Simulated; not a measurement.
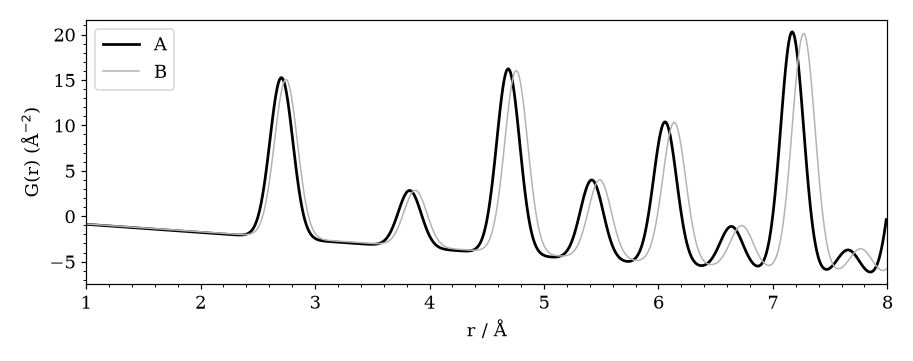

Each curve is a calculated X-ray PDF: distances of the static structure, each pair weighted by the product of the atomic numbers (X-ray weights at Q = 0), broadened by Gaussians with σ = 0.10 Å. Both curves are of Ir in space group Fm-3m, for two cells of different size. A: coordinates from a relaxation with the program, DFT, PBEsol, plane waves (420 eV) with PAW, scalar-relativistic; B: coordinates from a relaxation with DFT, revPBE, plane waves (420 eV) with PAW, scalar-relativistic.

> How does the volume of B compare with that of A?

Cell B is larger: the volume of B is 4.1 % above that of A (14.06 and 14.64 Å³ per atom), a mean linear change of 1.4 %. The shortest distance is 2.709 Å in A and 2.746 Å in B.

> Give both cells.

Cell A: a = 3.832 Å, b = 3.832 Å, c = 3.832 Å, α = 90.00°, β = 90.00°, γ = 90.00°
Cell B: a = 3.883 Å, b = 3.883 Å, c = 3.883 Å, α = 90.00°, β = 90.00°, γ = 90.00°

Wall time of the runs: PBEsol relaxation, 1.5 s on 4 threads; revPBE relaxation, 9.5 s on 2 threads. The processor wasn't recorded. This isn't a like-for-like benchmark. The program was a development build.
